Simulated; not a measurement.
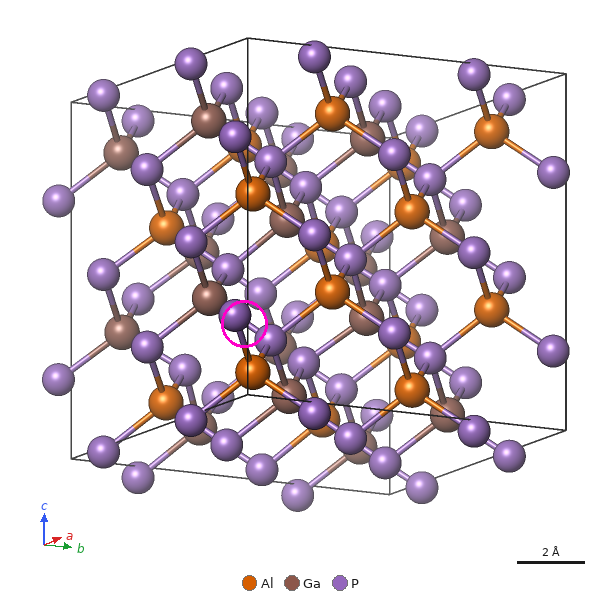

A ball-and-stick rendering, viewed from a general direction. The supercell is outlined; an atom on or near a face, edge or corner is repeated at each equivalent position. The host is AlGaP$_{2}$, in a cell of 64 sites, and the cell carries a charge of -1. A ring marks the defect's site.

> What defect is present?

An aluminium vacancy. Around the empty site lie four P at about 2.3 Å.

The atoms were relaxed in the host's cell with DFT PBE, scalar-relativistic, plane waves, PAW.

Run time: the PBE relaxation behind this (63 atoms in its input) took 27 s on 4 threads of Arm Neoverse V2, with a peak memory of 1.4 GiB. The machine was shared, and the program was a development build.
